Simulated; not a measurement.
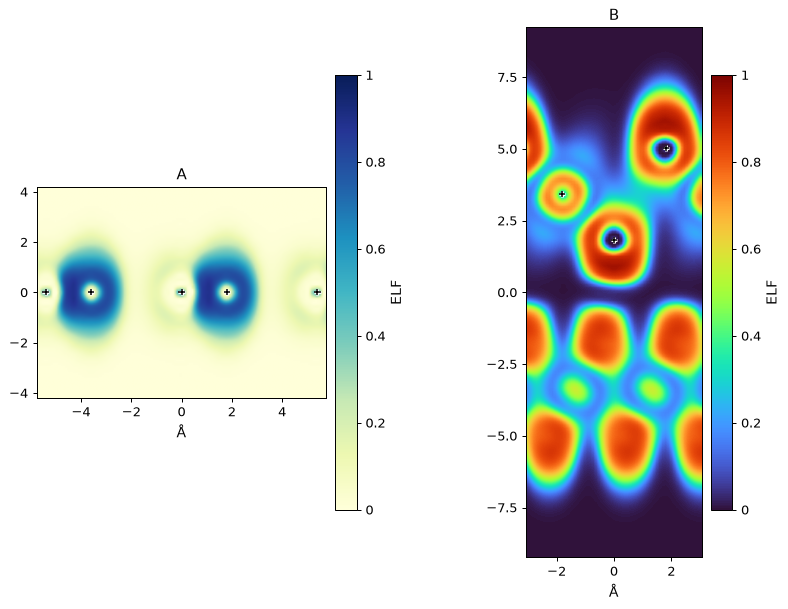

The ELF of 2 systems, each on a plane through atoms (crosses mark nuclei in the plane).

Level of theory: DFT PBE+D3(BJ), scalar-relativistic, plane waves, PAW.

System 1: AlN (slab), the (110) plane of the calculation cell, a cut from vacuum to vacuum. PAW files of the earlier set (soft_1).

System 2: MoS$_{2}$ (slab), the (110) plane of the calculation cell, a cut from vacuum to vacuum. Computed without spin polarisation; PAW files of the earlier set (soft_1).

```
CELL_PARAMETERS angstrom
3.13466 0.00000 0.00000
-1.56733 2.71469 0.00000
0.00000 0.00000 23.93758
ATOMIC_POSITIONS crystal
S 0.00000 0.00000 0.18799
Mo 0.66667 0.33333 0.25522
S 0.33333 0.66667 0.32245
S 0.66667 0.83333 0.47452
Mo 0.33333 0.16667 0.54175
S 0.00000 0.50000 0.60898
```

### Match each panel to its system.

Panel A is system 1, AlN: the plane holds Al and N. Al–N (1.80 Å): the ELF peaks at about 0.90 in the valence shell of N, 0.7 Å from its nucleus, and is about 0.85 at the midpoint. Panel B is system 2, MoS$_{2}$: the plane holds S and Mo. Mo–S (2.42 Å): the ELF peaks at about 0.85 in the valence shell of S, 0.8 Å from its nucleus, and is about 0.40 at the midpoint.

Timing: of two timed runs behind this (PBE+D3(BJ) single point; inputs of 6 to 8 atoms), the shorter took 9.2 s of wall time and the longer 29 s, on 1 to 2 threads of Arm Neoverse N1 or Arm Neoverse V2. The hosts were shared with other jobs. The program was a development build.
